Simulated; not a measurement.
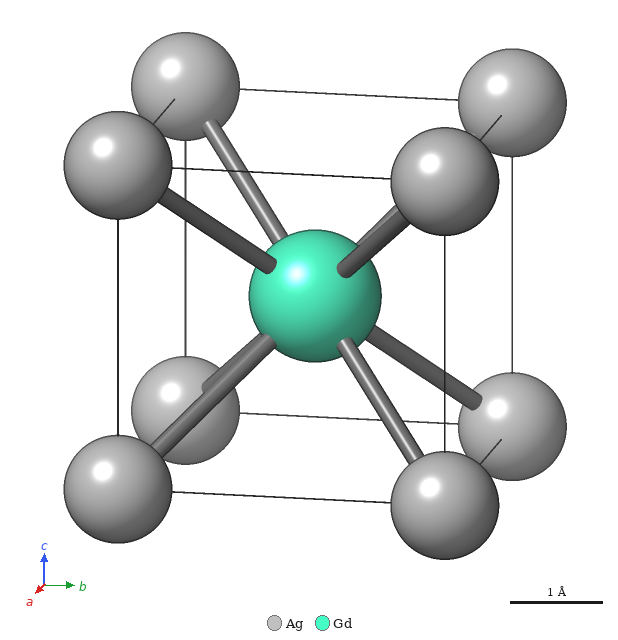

Shown here is a ball-and-stick view of the crystal, taken slightly off an axis. The outline marks the conventional unit cell. Cell: a = 3.66 Å, b = 3.66 Å, c = 3.66 Å, α = 90.00°, β = 90.00°, γ = 90.00°.

Shown is a structure as deposited in the Crystallography Open Database, scaled to 101.3 % of the listed volume, as it stood before any relaxation. A calculation with the program used it as input.

Question: Notes on the structure:

Answer: The solid is GdAg. It is primitive cubic, space group Pm-3m (No. 221). It belongs to the family called caesium chloride (CsCl, B2) type. Atoms per cell: 2 (1 Gd, 1 Ag). Ag is coordinated by eight Gd in a cubic arrangement at about 3.2 Å. Around each Gd lie eight Ag in a cubic arrangement at about 3.2 Å. The bonds build a three-dimensional framework.

Electronic-structure method: DFT, PAW plane waves, PBE. Parameters: plane waves up to 420 eV, k-points about 0.25 Å⁻¹ apart, Fermi-Dirac smearing of 0.1 eV, collinear spins.

Question: Which atoms carry magnetic moments in this run, and how do they order?

Answer: The state reached is ferromagnetic. Sizes: Gd 7.0 μB; net moment 14.3 μB in the run's cell of 4 atoms.

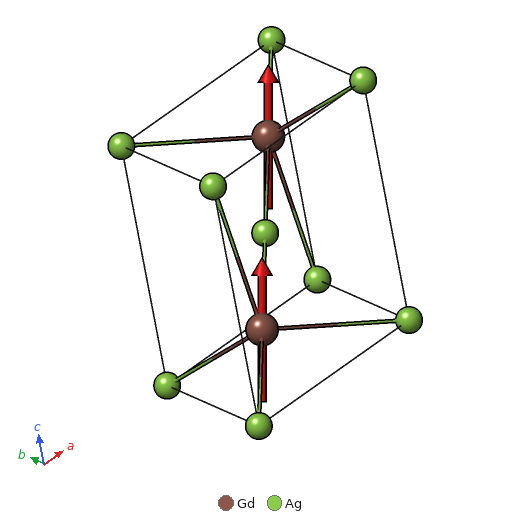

Site moments above 0.25 μB as arrows, small induced ones on non-metal atoms left out (red along the largest or up, blue against, purple across). The run's cell of 4 atoms is drawn, so axes and origin can differ from the first picture.

Question: What does the calculation say: metal or gapped?

Answer: No gap: in this calculation bands cross the Fermi level.

Question: List the Bader charges.

Answer: Gd +1.27 e; Ag -1.27 e.

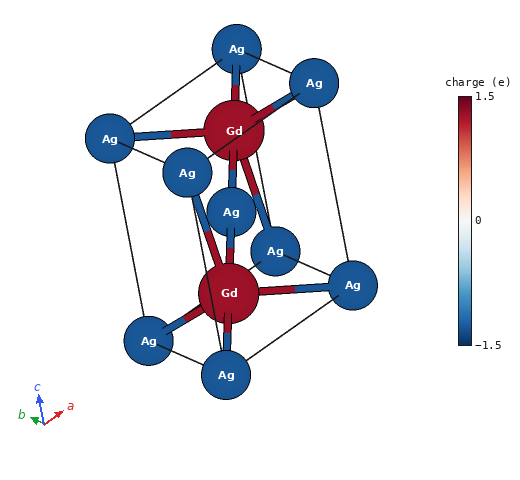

The atoms coloured by those charges. The run's cell of 4 atoms is drawn, so axes and origin can differ from the first picture.

Question: Are forces and stress small enough to call this relaxed?

Answer: No. All forces vanish to within 0.01 eV/Å. The pressure is 1.7 GPa, so the cell would expand.

The run behind this (4 atoms in its input) took 90 s on one thread (processor not recorded). The program was a development build.
